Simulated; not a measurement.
# Al32H: one change and its effect

System: Al32H (slab, 33 atoms in the cell).
Method of run 1: DFT PBE+D3(BJ), scalar-relativistic, plane waves, PAW, PAW set soft_1, no spin polarisation.

The structure derives from a Materials Project entry. Text and figures count atoms from 1; the logs count them from 0 in places.

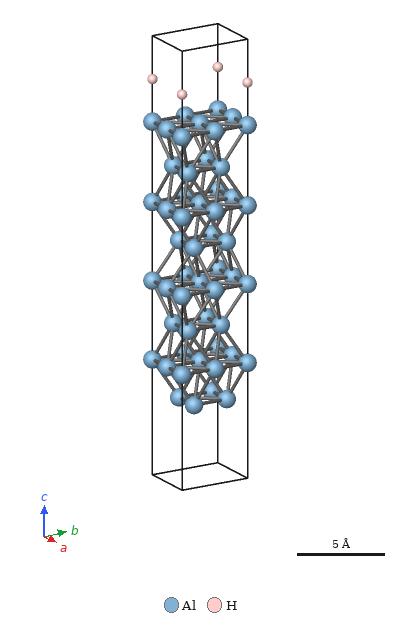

The structure as given in the input (ball-and-stick view of the cell of the calculation, with the vacuum cut short, seen slightly off an axis). An atom can appear more than once, as a periodic image.

**The input, run 1**
```yaml
crystal:
  lattice:
    - [5.6288445222, 0.0, 0.0]
    - [-2.8144222611, 4.8747223502, 0.0]
    - [0.0, 0.0, 33.5549453352]
  atoms:
    - { symbol: Al, position: [0.1666666667, 0.3333333333, 0.1192074658] }
    - { symbol: Al, position: [0.1666666667, 0.8333333333, 0.1192074658] }
    - { symbol: Al, position: [0.6666666667, 0.3333333333, 0.1192074658] }
    - { symbol: Al, position: [0.6666666667, 0.8333333333, 0.1192074658] }
    - { symbol: Al, position: [0.0, 0.0, 0.1880575786] }
    - { symbol: Al, position: [0.0, 0.5, 0.1880575786] }
    - { symbol: Al, position: [0.5, 0.0, 0.1880575786] }
    - { symbol: Al, position: [0.5, 0.5, 0.1880575786] }
    - { symbol: Al, position: [0.3333333333, 0.1666666667, 0.2569076914] }
    - { symbol: Al, position: [0.3333333333, 0.6666666667, 0.2569076914] }
    - { symbol: Al, position: [0.8333333333, 0.1666666667, 0.2569076914] }
    - { symbol: Al, position: [0.8333333333, 0.6666666667, 0.2569076914] }
    - { symbol: Al, position: [0.0, 0.0, 0.3257578042] }
    - { symbol: Al, position: [0.0, 0.5, 0.3257578042] }
    - { symbol: Al, position: [0.5, 0.0, 0.3257578042] }
    - { symbol: Al, position: [0.5, 0.5, 0.3257578042] }
    - { symbol: Al, position: [0.1666666667, 0.3333333333, 0.3941383343] }
    - { symbol: Al, position: [0.1666666667, 0.8333333333, 0.3941383343] }
    - { symbol: Al, position: [0.6666666667, 0.3333333333, 0.3941383343] }
    - { symbol: Al, position: [0.6666666667, 0.8333333333, 0.3941383343] }
    - { symbol: Al, position: [0.0, 0.0, 0.4632563468] }
    - { symbol: Al, position: [0.0, 0.5, 0.4632563468] }
    - { symbol: Al, position: [0.5, 0.0, 0.4632563468] }
    - { symbol: Al, position: [0.5, 0.5, 0.4632563468] }
    - { symbol: Al, position: [0.3333333333, 0.1666666667, 0.5326957441] }
    - { symbol: Al, position: [0.3333333333, 0.6666666667, 0.5326957441] }
    - { symbol: Al, position: [0.8333333333, 0.1666666667, 0.5326957441] }
    - { symbol: Al, position: [0.8333333333, 0.6666666667, 0.5326957441] }
    - { symbol: Al, position: [0.0, 0.0, 0.6036351761] }
    - { symbol: Al, position: [0.0, 0.5, 0.6036351761] }
    - { symbol: Al, position: [0.5, 0.0, 0.6036351761] }
    - { symbol: Al, position: [0.5, 0.5, 0.6036351761] }
    - { symbol: H, position: [0.0, 0.0, 0.6781398422] }
basis:
  ecutwfc: 420
kpoints:
  mp_grid: { grid: [6, 6, 1] }
hamiltonian:
  xc: pbe
  pseudopotentials: { kind: paw, paw: { folder: soft_1 } }
  dispersion: d3bj
scf:
  occupations: { method: gaussian, width: 0.1 }
output:
  forces: true
  eigenvalues: true
efield:
  axis: 3
  dipole_correction: true
  ramp_width: 0.04
```

Command:
```bash
dft run input.yaml --threads 2 --pin off --max-ram 6144MiB --backend cpu --events-out ev --progress --plain --runs-dir out
```

Hardware: 2 threads of Arm Neoverse V1, 24 GiB of memory available, shared host.

**Output, shortened to warnings, some set-up lines, iterations and results (run 1)**
```
Basis set: ecut = 420 eV, 18065 PW (Γ), exchange–correlation on 80×80×450 points (8 copies of the dense FFT grid, shifted against one another)
Symmetry: 6 space group operations
k-points: 7 of 36 (time reversal used)
[...]
SCF iter   1: F=—  HF=-17224.106479 eV  |F-HF|=—  |Δ(HF+E_count)|=         —  Δρ=1.99e-2  dr2=4.48e1  ethr=3.10e-3  p=0.000 e·Å  D=2.83e-7 V/Å  ΔV_dip=-0.00 eV  …
SCF iter   2: F=—  HF=-17220.992255 eV  |F-HF|=—  |Δ(HF+E_count)|=    3.11e0  Δρ=6.39e-3  dr2=2.06e0  ethr=3.10e-3  p=-0.307 e·Å  D=-6.03e-2 V/Å  ΔV_dip=2.02 eV  …
SCF iter   3: F=—  HF=-17220.947580 eV  |F-HF|=—  |Δ(HF+E_count)|=   4.47e-2  Δρ=2.34e-3  dr2=2.51e-1  ethr=2.13e-3  p=-0.220 e·Å  D=-4.32e-2 V/Å  ΔV_dip=1.45 eV  …
SCF iter   4: F=—  HF=-17220.900974 eV  |F-HF|=—  |Δ(HF+E_count)|=   4.66e-2  Δρ=1.06e-3  dr2=2.83e-2  ethr=2.59e-4  p=-0.237 e·Å  D=-4.67e-2 V/Å  ΔV_dip=1.57 eV  …
SCF iter   5: F=—  HF=-17220.898924 eV  |F-HF|=—  |Δ(HF+E_count)|=   2.05e-3  Δρ=4.32e-4  dr2=7.99e-3  ethr=2.92e-5  p=-0.235 e·Å  D=-4.61e-2 V/Å  ΔV_dip=1.55 eV  …
SCF iter   6: F=—  HF=-17220.898904 eV  |F-HF|=—  |Δ(HF+E_count)|=   1.98e-5  Δρ=1.94e-4  dr2=1.23e-3  ethr=8.24e-6  p=-0.231 e·Å  D=-4.55e-2 V/Å  ΔV_dip=1.53 eV  …
SCF iter   7: F=—  HF=-17220.898971 eV  |F-HF|=—  |Δ(HF+E_count)|=   6.74e-5  Δρ=4.65e-5  dr2=1.80e-4  ethr=1.27e-6  p=-0.229 e·Å  D=-4.51e-2 V/Å  ΔV_dip=1.51 eV  …
SCF iter   8: F=—  HF=-17220.898979 eV  |F-HF|=—  |Δ(HF+E_count)|=   7.86e-6  Δρ=1.33e-5  dr2=1.61e-5  ethr=1.86e-7  p=-0.229 e·Å  D=-4.51e-2 V/Å  ΔV_dip=1.51 eV  …
SCF iter   9: F=—  HF=-17220.898978 eV  |F-HF|=—  |Δ(HF+E_count)|=   8.06e-7  Δρ=4.10e-6  dr2=1.38e-6  ethr=1.66e-8  p=-0.229 e·Å  D=-4.51e-2 V/Å  ΔV_dip=1.51 eV  …
SCF iter  10: F=-17220.898978 eV  HF=-17220.898978 eV  |F-HF|=5.07e-8  |Δ(HF+E_count)|=   1.12e-7  Δρ=1.09e-6  dr2=6.27e-8  ethr=1.03e-10  p=-0.229 e·Å  D=-4.51e-2 V/Å  …
SCF 1 converged in 10 iterations: F = -17220.898978 eV  dr2 = 6.27e-8
SCF converged after 10 iterations
Free energy (F): -17220.898978 eV
Harris-Foulkes:  -17220.898978 eV  (|F-HF|=5.07e-8)
Internal energy: -17220.850519 eV  (E = F + TS)
E sigma→0 (E₀):  -17220.874749 eV
Entropy (-TS):   -0.048459 eV (-1.468 meV/atom)
Fermi energy:    2.425936 eV
Dipole field:    D = -0.044940 V/Å  (p = -0.228662 e·Å, saw-weighted, corrected)
Work function:   Φ+ = 5.6187 eV   Φ− = 4.1108 eV
Levels:          The Fermi level and band energies are counted from a zero that moves with the ramp; work functions are not
--- Per-component energies (eV) ---
  E_band       = -180.471831
  E_kinetic    = 731.818306
  E_local      = -33288.298995  (includes V_loc(G=0)·N_el)
  E_nonlocal   = 324.591504
  E_hartree    = 16555.209802
  E_xc         = -1211.815486
  E_vxc        = -940.407081  (∫ρ·V_xc dr)
  E_paw        = -15022.642008  (= ΣΔE_a)
  E_vpaw       = -113.501986  (= ΣTr[D̂ρ^β])
  E_aug_tail   = -0.000813  (compensation charges beyond the density's cutoff)
  E_efield     = 0.005138  (sawtooth field / dipole correction)
  E_vefield    = -5.100653  (∫n·V_field dr)
  E_ewald      = 14700.132064
  E_disp       = -9.850033  (pairwise vdW)
  E_smearing   = -0.048459  (= −TS)
  E_closure    = -0.000000  (closes the sum)
  Σ components = -17220.898978   (vs F -17220.898978, Δ=0.00e0)
--- Forces (eV/Å), atoms counted from 1 ---
  atom   1  Al    -0.00000000     0.00960228    -0.08749126
  atom   2  Al     0.00831582    -0.00480114    -0.08749126
  atom   3  Al    -0.00000000    -0.00000000    -0.09161634
  atom   4  Al    -0.00831582    -0.00480114    -0.08749126
  atom   5  Al     0.00000000    -0.00000000     0.08062302
  atom   6  Al    -0.00374288    -0.00216095     0.08481150
  atom   7  Al     0.00000000     0.00432190     0.08481150
  atom   8  Al     0.00374288    -0.00216095     0.08481150
  atom   9  Al    -0.00416833    -0.00240659     0.01028843
  atom  10  Al     0.00000000     0.00000000     0.00189042
  atom  11  Al     0.00416833    -0.00240659     0.01028843
  atom  12  Al     0.00000000     0.00481318     0.01028843
  atom  13  Al     0.00000000     0.00000000     0.03115634
  atom  14  Al    -0.00850004    -0.00490750     0.00160045
  atom  15  Al     0.00000000     0.00981500     0.00160045
  atom  16  Al     0.00850004    -0.00490750     0.00160045
  atom  17  Al    -0.00000000    -0.02631908     0.01289717
  atom  18  Al    -0.02279299     0.01315954     0.01289717
  atom  19  Al    -0.00000000    -0.00000000     0.05191339
  atom  20  Al     0.02279299     0.01315954     0.01289717
  atom  21  Al    -0.00000000     0.00000000    -0.06321644
  atom  22  Al    -0.03539429    -0.02043490     0.01368780
  atom  23  Al     0.00000000     0.04086980     0.01368780
[...]
```

For run 2 the input was changed thus:
```diff
-    - { symbol: H, position: [0.0, 0.0, 0.6781398422] }
+    - { symbol: H, position: [0.0, 0.1666666667, 0.6781398422] }
```

What does this change do to the results?

With the same functional and potentials, run 2 lies 4.0 meV per atom higher. The largest force goes from 1.614 to 1.399 eV/Å. The number of SCF iterations is the same. The irreducible k-points go from 7 to 20. On the same kind of shared host run 2 took about 2.8 times as long.

**Output, shortened to warnings, some set-up lines, iterations and results (run 2)**
```
Basis set: ecut = 420 eV, 18065 PW (Γ), exchange–correlation on 80×80×450 points (8 copies of the dense FFT grid, shifted against one another)
Symmetry: 1 space group operations
k-points: 20 of 36 (time reversal used)
[...]
SCF iter   1: F=—  HF=-17224.005419 eV  |F-HF|=—  |Δ(HF+E_count)|=         —  Δρ=1.99e-2  dr2=4.78e1  ethr=3.10e-3  p=0.000 e·Å  D=2.83e-7 V/Å  ΔV_dip=-0.00 eV  …
SCF iter   2: F=—  HF=-17220.853857 eV  |F-HF|=—  |Δ(HF+E_count)|=    3.15e0  Δρ=6.33e-3  dr2=1.85e0  ethr=3.10e-3  p=-0.320 e·Å  D=-6.28e-2 V/Å  ΔV_dip=2.11 eV  …
SCF iter   3: F=—  HF=-17220.819886 eV  |F-HF|=—  |Δ(HF+E_count)|=   3.40e-2  Δρ=2.41e-3  dr2=2.71e-1  ethr=1.90e-3  p=-0.223 e·Å  D=-4.39e-2 V/Å  ΔV_dip=1.47 eV  …
SCF iter   4: F=—  HF=-17220.769429 eV  |F-HF|=—  |Δ(HF+E_count)|=   5.05e-2  Δρ=1.06e-3  dr2=2.39e-2  ethr=2.80e-4  p=-0.242 e·Å  D=-4.75e-2 V/Å  ΔV_dip=1.59 eV  …
SCF iter   5: F=—  HF=-17220.767640 eV  |F-HF|=—  |Δ(HF+E_count)|=   1.79e-3  Δρ=4.64e-4  dr2=7.93e-3  ethr=2.47e-5  p=-0.237 e·Å  D=-4.66e-2 V/Å  ΔV_dip=1.56 eV  …
SCF iter   6: F=—  HF=-17220.767591 eV  |F-HF|=—  |Δ(HF+E_count)|=   4.88e-5  Δρ=2.19e-4  dr2=1.84e-3  ethr=8.18e-6  p=-0.233 e·Å  D=-4.59e-2 V/Å  ΔV_dip=1.54 eV  …
SCF iter   7: F=—  HF=-17220.767598 eV  |F-HF|=—  |Δ(HF+E_count)|=   6.18e-6  Δρ=5.43e-5  dr2=2.51e-4  ethr=1.90e-6  p=-0.231 e·Å  D=-4.54e-2 V/Å  ΔV_dip=1.52 eV  …
SCF iter   8: F=—  HF=-17220.767602 eV  |F-HF|=—  |Δ(HF+E_count)|=   3.99e-6  Δρ=1.46e-5  dr2=2.20e-5  ethr=2.59e-7  p=-0.231 e·Å  D=-4.54e-2 V/Å  ΔV_dip=1.52 eV  …
SCF iter   9: F=—  HF=-17220.767590 eV  |F-HF|=—  |Δ(HF+E_count)|=   1.12e-5  Δρ=4.59e-6  dr2=1.76e-6  ethr=2.27e-8  p=-0.231 e·Å  D=-4.54e-2 V/Å  ΔV_dip=1.52 eV  …
SCF iter  10: F=-17220.767590 eV  HF=-17220.767590 eV  |F-HF|=5.26e-8  |Δ(HF+E_count)|=   8.61e-8  Δρ=1.14e-6  dr2=6.77e-8  ethr=1.03e-10  p=-0.231 e·Å  D=-4.54e-2 V/Å  …
SCF 1 converged in 10 iterations: F = -17220.767590 eV  dr2 = 6.77e-8
SCF converged after 10 iterations
Free energy (F): -17220.767590 eV
Harris-Foulkes:  -17220.767590 eV  (|F-HF|=5.26e-8)
Internal energy: -17220.718380 eV  (E = F + TS)
E sigma→0 (E₀):  -17220.742985 eV
Entropy (-TS):   -0.049210 eV (-1.491 meV/atom)
Fermi energy:    2.426415 eV
Dipole field:    D = -0.045310 V/Å  (p = -0.230548 e·Å, saw-weighted, corrected)
Work function:   Φ+ = 5.6301 eV   Φ− = 4.1097 eV
Levels:          The Fermi level and band energies are counted from a zero that moves with the ramp; work functions are not
--- Per-component energies (eV) ---
  E_band       = -180.509747
  E_kinetic    = 731.651628
  E_local      = -33287.662122  (includes V_loc(G=0)·N_el)
  E_nonlocal   = 324.568577
  E_hartree    = 16554.910991
  E_xc         = -1211.711628
  E_vxc        = -940.271502  (∫ρ·V_xc dr)
  E_paw        = -15022.614751  (= ΣΔE_a)
  E_vpaw       = -113.479509  (= ΣTr[D̂ρ^β])
  E_aug_tail   = -0.000801  (compensation charges beyond the density's cutoff)
  E_efield     = 0.005223  (sawtooth field / dipole correction)
  E_vefield    = -5.142648  (∫n·V_field dr)
  E_ewald      = 14699.984633
  E_disp       = -9.850130  (pairwise vdW)
  E_smearing   = -0.049210  (= −TS)
  E_closure    = -0.000000  (closes the sum)
  Σ components = -17220.767590   (vs F -17220.767590, Δ=0.00e0)
--- Forces (eV/Å), atoms counted from 1 ---
  atom   1  Al     0.00789491     0.01074804    -0.08389575
  atom   2  Al     0.00076980    -0.00483648    -0.09119297
  atom   3  Al    -0.00730117     0.00650315    -0.08906751
  atom   4  Al    -0.00263468    -0.01381053    -0.08822271
  atom   5  Al     0.00237870    -0.00085145     0.08372822
  atom   6  Al    -0.00120690     0.00327988     0.08486963
  atom   7  Al    -0.00172840     0.00396891     0.08200915
  atom   8  Al    -0.00345216     0.00126388     0.08129526
  atom   9  Al     0.00111410    -0.00670387     0.01029280
  atom  10  Al    -0.00142246     0.00359729     0.00432469
  atom  11  Al     0.00072437    -0.00266629     0.02255599
  atom  12  Al     0.00544695     0.00548778    -0.00598304
  atom  13  Al    -0.01164610     0.00354995     0.02375503
  atom  14  Al    -0.00521923    -0.01631638     0.00851413
  atom  15  Al     0.01281406     0.01154599    -0.00378666
  atom  16  Al     0.00483080    -0.00261491     0.00121649
  atom  17  Al    -0.00825864    -0.01829433     0.00627087
  atom  18  Al    -0.01087015     0.00904699     0.02727428
  atom  19  Al     0.01060292    -0.00231845     0.04170030
  atom  20  Al     0.01448568     0.01997224     0.02169444
  atom  21  Al    -0.01959882     0.02731203    -0.04848036
  atom  22  Al    -0.00431357    -0.04370181    -0.00614019
  atom  23  Al     0.01862004     0.02480405     0.03599740
[...]
```

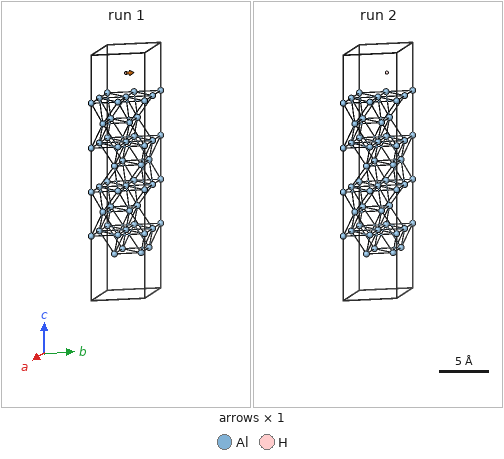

The two input geometries at one scale (ball-and-stick view of the cell of the calculation, with the vacuum cut short (origin shifted), seen slightly off an axis). The orange arrows on the first give the shifts of the atoms relative to the cell, at true length. The atom that moves furthest is the H atom (0.94 Å). Al stays in place. The cell stays as it was.

**The two runs side by side**

```tsv
quantity	run 1	run 2
outcome	converged	converged
free energy per atom (eV)	−521.8454	−521.8414
energy per atom, smearing taken to zero (eV)	−521.8447	−521.8407
gap on the mesh (eV)	0.00	0.00
work function (eV)	5.62	5.63
largest force (eV/Å)	1.614	1.399
SCF iterations	10	10
irreducible k-points	7	20
plane waves at Γ	18065	18065
wall time (shared host)	36 s	99 s
```
